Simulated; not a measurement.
Input file:

```
crystal:
  lattice:
    - [2.9351665953, 0.0, 0.0]
    - [-1.4675832977, 2.5419288359, 0.0]
    - [0.0, 0.0, 4.69690505]
  atoms:
    - { symbol: Ag, position: [0.0, 0.0, 0.5] }
    - { symbol: Au, position: [0.66666667, 0.33333333, 0.0] }
basis:
  ecutwfc: 420
  fft_grid_basis: typed
kpoints:
  mp_grid: { grid: [15, 15, 8] }
hamiltonian:
  xc: pbesol
  pseudopotentials: { kind: paw }
scf:
  occupations: { method: gaussian, width: 0.05 }
output:
  forces: true
  stress: true
  eigenvalues: true
  bader: true
  write_density: true
  volumetric_format: npy
  elf: true
```

Launched as:

```sh
dft run input.yaml --threads 1 --pin off --max-ram 2560MiB --backend cpu --events-out ev --progress --plain --runs-dir out
```

The picture shows the conventional cell (a = 2.94 Å, b = 2.94 Å, c = 4.70 Å, α = 90.00°, β = 90.00°, γ = 120.00°).

Space group P-6m2; the calculation finds a residual pressure of about −5 GPa at this fixed cell. The cell comes from a database of computed structures, not from a measurement.

Computed with an electronic-structure code, DFT PBEsol, scalar-relativistic, plane waves, PAW.

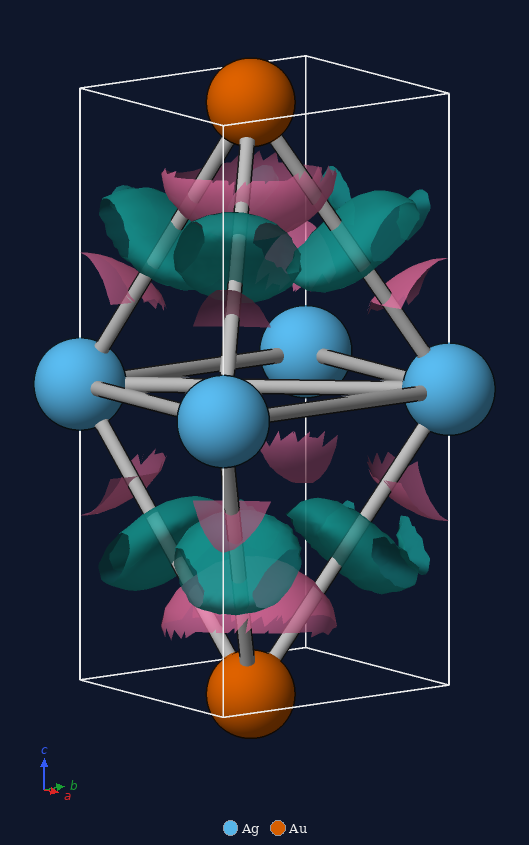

AgAu. Density of the crystal less the densities of its Ag sublattice and of the rest (Au), each computed alone with the atoms in place (the rest without spin, the Ag sublattice without): teal surfaces at +0.02 and pink ones at −0.02 e/Å³, in the conventional cell seen slightly off an axis (the regions close to the nuclei are left out). Cores are masked to 0.9 Å (Ag) and 0.9 Å (Au).

Core electrons are frozen (PAW), so the fields are smoothed inside the atomic spheres.

Q: Which way does charge flow, and where does it go?

A: Over the whole cell, outside the masked cores, the largest gain, 0.03 e/Å³, lies 1.4 Å from a gold nucleus and 1.5 Å from a silver one, and the largest loss lies at the edge of the masked core of Au. About 0.2 e is rearranged for each Ag atom. By Bader's partition Ag carries +0.15 e, so little net charge passes. Among metals such charges hang on how the charge between the atoms is shared out.

Q: How much energy binds the Ag sublattice to the rest, with both frozen?

A: E(crystal) − E(Ag sublattice) − E(rest) is −1.7 eV for each Ag atom (negative: bound). The references are the frozen sublattices, not the elements, so this isn't a formation energy. A moment in a sublattice run without spin would make it less negative.

Run times: 3 timed runs behind this took 8.4 to 29 s of wall time each, on one thread of Arm Neoverse N1. The hosts were shared, so the times are rough. The program was a development build.
